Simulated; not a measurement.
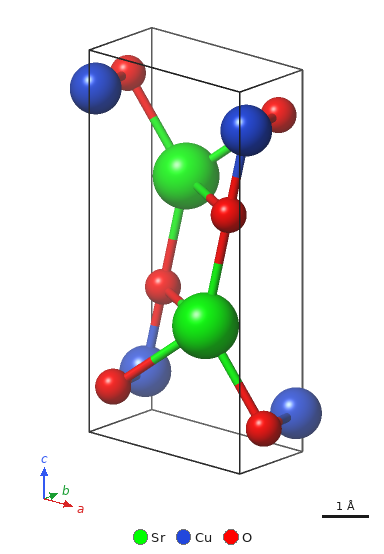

An orthographic ball-and-stick view of the structure, slightly off an axis. The lines enclose the cell (the run's own, in a reduced setting); boundary atoms appear with their images.

```xyz
8
Lattice="3.5773 0.0000 0.0000 0.0000 0.0000 3.9345 -1.7887 -8.1912 0.0000" Properties=species:S:1:pos:R:3 pbc="T T T"
Sr    1.7887   -2.7621    0.9836
Sr    0.0000   -5.4291    2.9509
Cu    1.7887   -7.1919    0.9836
Cu    0.0000   -0.9993    2.9509
O     0.0000   -0.9010    0.9836
O     1.7887   -7.2902    2.9509
O     1.7887   -5.2751    0.9836
O     0.0000   -2.9161    2.9509
```

Setup: DFT, PAW plane waves, r2SCAN+U; a basis cut at 500 eV, k-points about 0.36 Å⁻¹ apart, Gaussian smearing of 0.037 eV, U_eff = 5.99 eV on Cu d, collinear spins. The state is ferromagnetic.

> State the Bader charges by element.

Sr +1.58 e; Cu +1.09 e; O -1.41 to -1.26 e. The transfer is large, as in an ionic solid.

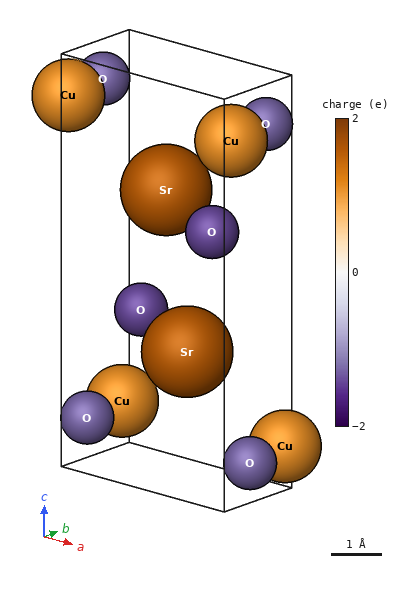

The atoms coloured by those charges.

Provenance: a structure as deposited in the Crystallography Open Database, scaled to 101.0 % of the listed volume; not relaxed. A calculation with the program used it as input.

Cost: the run behind this (8 atoms in its input) needed 3.1 min of wall time on one thread (processor not recorded). The program was a development build.
